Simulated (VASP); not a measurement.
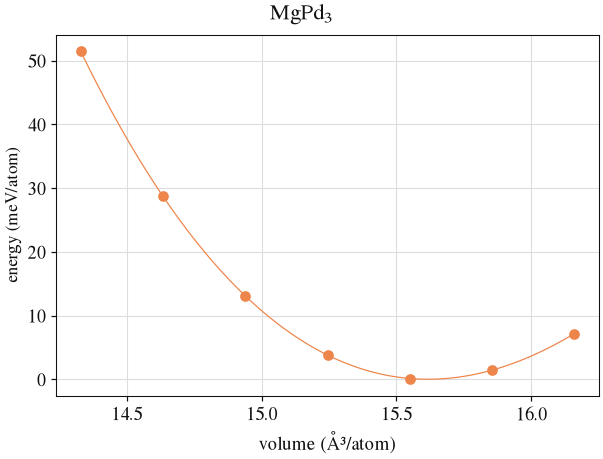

Plotted: energy against volume for MgPd₃, space group Pm-3m (No. 221).

Starting cell:
```
CELL_PARAMETERS angstrom
3.93603 0.00000 0.00000
0.00000 3.93603 0.00000
0.00000 0.00000 3.93603
ATOMIC_POSITIONS crystal
Pd 0.50000 0.00000 0.50000
Pd 0.50000 0.50000 0.00000
Pd 0.00000 0.50000 0.50000
Mg 0.00000 0.00000 0.00000
```

How it was computed, with VASP 6.6.1: plane-wave DFT, no spin polarisation; energies at scaled volumes of the given cell, shape and fractions fixed, counted from the fit's minimum, third-order Birch-Murnaghan fit. Level: PBE.

| setting | value |
| --- | --- |
| k mesh | 7×7×7 |
| occupations | Fermi–Dirac |
| smearing width | 0.05 eV |
| potentials | VASP PAW PBE potentials, recommended |
| wave cutoff | 520 eV |

From this curve and the settings, what does the calculation give for the pressure at the same points?

The pressure falls from 13.91 GPa at volume 14.33 Å³/atom to −4.13 GPa at 16.16 Å³/atom, and changes sign near 15.61 Å³/atom.

| volume (Å³/atom) | pressure (GPa) |
| --- | --- |
| 14.33 | 13.91 |
| 14.63 | 9.94 |
| 14.94 | 6.41 |
| 15.24 | 3.29 |
| 15.55 | 0.51 |
| 15.85 | −1.95 |
| 16.16 | −4.13 |

Wall time of the runs with 4 atoms in the input: PBE equation of state (7 runs), 35 s to 5 min each; PBE single point, 50 s. They ran on one MPI rank of Intel Xeon Platinum 8375C (Ice Lake). Launch command: `mpirun -np 1 vasp_std > vasp.out`. This isn't a like-for-like benchmark. The hosts were shared, so the times are rough.
